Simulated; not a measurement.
Here is a crystal structure:

```
CELL_PARAMETERS angstrom
5.80508 0.00000 0.00000
-2.90254 5.02734 0.00000
0.00000 0.00000 10.46332
ATOMIC_POSITIONS crystal
Zr 0.99461 0.66667 0.16667
Zr 0.33333 0.32794 0.16667
Zr 0.67206 0.00539 0.16667
S 0.33333 0.66667 0.00164
S 0.33333 0.66667 0.33169
Zr 0.66127 0.00000 0.50000
Zr 0.00000 0.66127 0.50000
Zr 0.33873 0.33873 0.50000
S 0.00000 0.00000 0.33498
S 0.00000 0.00000 0.66502
Zr 0.32794 0.33333 0.83333
Zr 0.66667 0.99461 0.83333
Zr 0.00539 0.67206 0.83333
S 0.66667 0.33333 0.66831
S 0.66667 0.33333 0.99836
```

Say what kind of structure these coordinates give.

Answer. The stoichiometry is Zr₃S₂. Its lattice is rhombohedral (trigonal R), its space group R32 (No. 155). Content of the cell: 9 Zr, 6 S (Z = 3). About every Zr there are four S at 2.61 to 2.62 Å. The neighbours of S are six Zr in a trigonal prismatic arrangement at 2.61 to 2.62 Å. Some metal-metal contacts may not be counted. The bonds build a three-dimensional framework.

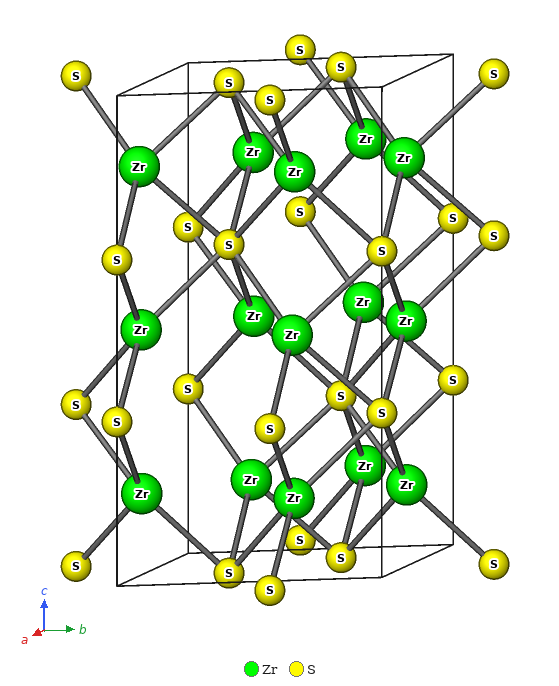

We look at a ball-and-stick model of the crystal slightly off an axis. The frame is the conventional unit cell; atoms at its boundary are shown with their periodic copies. Some neighbours outside the box are added.

Provenance: a structure listed in the Materials Project. Earlier steps of the study may have refined or changed the cell and positions. It went into a calculation with the program.

Run time: the PBE single point behind this (5 atoms in its input) took 9.4 s (wall time) on one thread of Intel Xeon at 2.7 GHz, with a peak memory of 0.38 GiB. Launch command: `dft run input.yaml --threads 1 --pin off --max-ram 2560MiB --backend cpu --events-out ev --progress --plain --runs-dir out`. The host was shared with other jobs. The program was a development build.
